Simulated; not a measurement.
BaZn2P2 (space group I4/mmm, No. 139). Coordinates: coordinates from a relaxation in a fixed cell with the program, DFT PBE, scalar-relativistic, plane waves, PAW.

```xyz
10
Lattice="4.0190 0.0000 0.0000 0.0000 4.0190 0.0000 0.0000 0.0000 13.2280" Properties=species:S:1:pos:R:3 pbc="T T T"
Ba    0.0000    0.0000    0.0000
Zn    0.0000    2.0095    3.3070
Zn    2.0095    0.0000    3.3070
P     0.0000    0.0000    4.7713
P     2.0095    2.0095    1.8427
Ba    2.0095    2.0095    6.6140
Zn    2.0095    0.0000    9.9210
Zn    0.0000    2.0095    9.9210
P     2.0095    2.0095   11.3853
P     0.0000    0.0000    8.4567
```

Bonds are taken as P–Zn below 2.8 Å; Ba is left out of the net, as the electropositive filling of the structure. The graph is simplified in the usual way: terminal and isolated atoms are pruned, two-connected atoms become edges.

Derive the underlying net.

The result is a uninodal 4-connected, two-periodic (layers) net: Zn and P are 4-connected nodes. It is the sql net, known from the square lattice. The layers lie parallel to (001).

```tsv
node	links	point symbol	coordination sequence
Zn and P	4	4^4.6^2	4 8 12 16 20
```

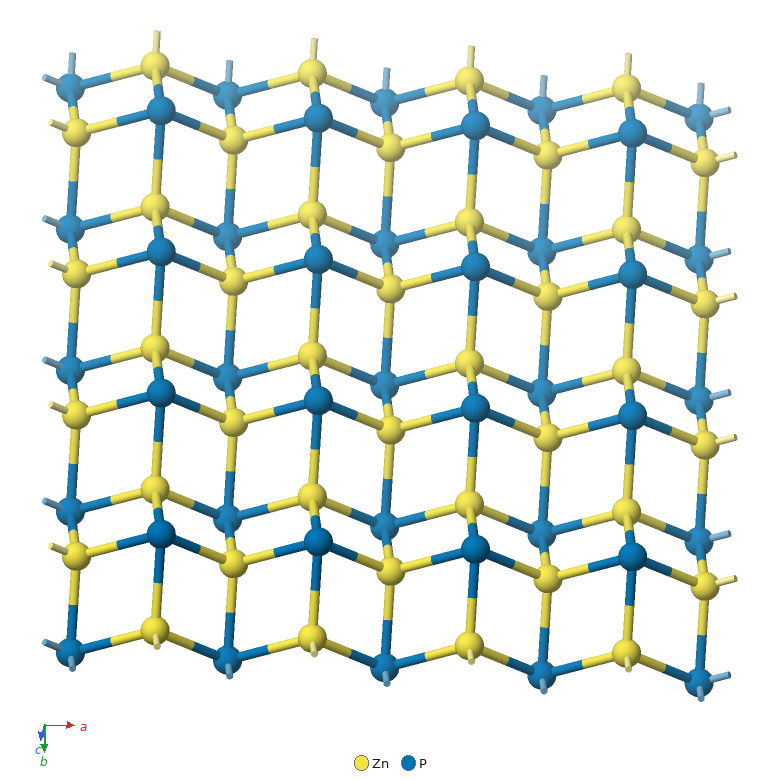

Nodes are coloured by element. One layer is drawn. Edges to nodes outside the piece are drawn as stubs.

Time and hardware: the PBE relaxation behind this (5 atoms in its input) took 64 s of wall time on one thread of Intel Xeon Platinum 8259CL (Skylake/Cascade Lake). Launch command: `dft run input.yaml --threads 1 --pin off --max-ram 2560MiB --backend cpu --events-out ev --progress --plain --runs-dir out`. The host was shared, and the program was a development build.
